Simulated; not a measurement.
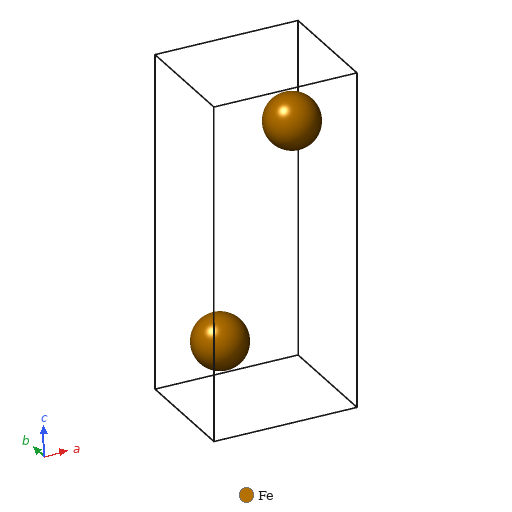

System: Fe, space group P-1 (No. 2). The picture shows the conventional cell.

The given structure:
```yaml
crystal:
  lattice:
    - [2.41537, 0.00000, 0.00000]
    - [1.20126, 2.35867, 0.00000]
    - [0.00726, -0.00016, 4.27309]
  atoms:
    - { symbol: Fe, position: [0.13700, 0.22948, 0.25000] }
    - { symbol: Fe, position: [0.86300, 0.77052, 0.75000] }
```

How it was computed, with an electronic-structure code: plane-wave DFT, collinear spins; energies at scaled volumes of the given cell, shape and fractions fixed, counted from the fit's minimum, third-order Birch-Murnaghan fit. Level: r2SCAN, collinear spin.

| setting | value |
| --- | --- |
| k mesh | 12×11×6 |
| occupations | Fermi–Dirac |
| smearing width | 0.05 eV |
| potentials | built-in PAW |
| wave cutoff | 500 eV |
| density cutoff | 2000 eV |

Predict the energy and pressure against volume. The volume takes the values 11.44, 11.69, 11.93, 12.17, 12.42, 12.66, 12.90 Å³/atom.

A third-order Birch–Murnaghan fit gives V0 = 12.21 Å³/atom, B0 = 166 GPa. The energy is 26.91 meV/atom at volume 11.44 Å³/atom and 19.22 meV/atom at 12.90 Å³/atom; the lowest computed point is at volume 12.17 Å³/atom (0.09 meV/atom). The pressure falls from 11.89 GPa at volume 11.44 Å³/atom to −8.52 GPa at 12.90 Å³/atom, and changes sign near 12.21 Å³/atom.

| volume (Å³/atom) | energy (meV/atom) | pressure (GPa) |
| --- | --- | --- |
| 11.44 | 26.91 | 11.89 |
| 11.69 | 12.09 | 7.67 |
| 11.93 | 3.37 | 3.88 |
| 12.17 | 0.09 | 0.49 |
| 12.42 | 1.82 | −2.74 |
| 12.66 | 8.32 | −5.78 |
| 12.90 | 19.22 | −8.52 |

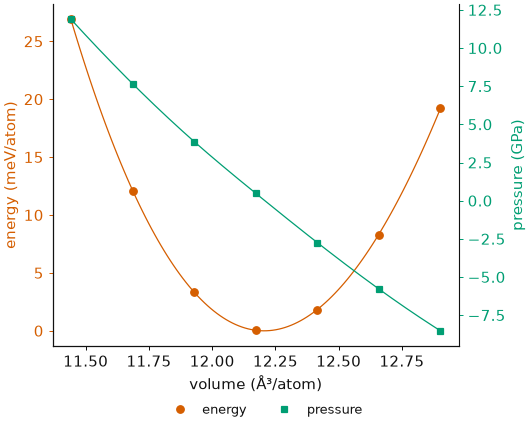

Limits of the calculation: state may lie high; the atomic fractions, and in a volume scan the shape, are frozen while scaling, which makes layered, chain and framework solids too stiff.

Timing: the r2SCAN equation of state behind this (2 atoms in its input) took 10 min of wall time on 2 threads of Intel Xeon at 2.5 GHz (Skylake/Cascade Lake). The host was shared, and the program was a development build.
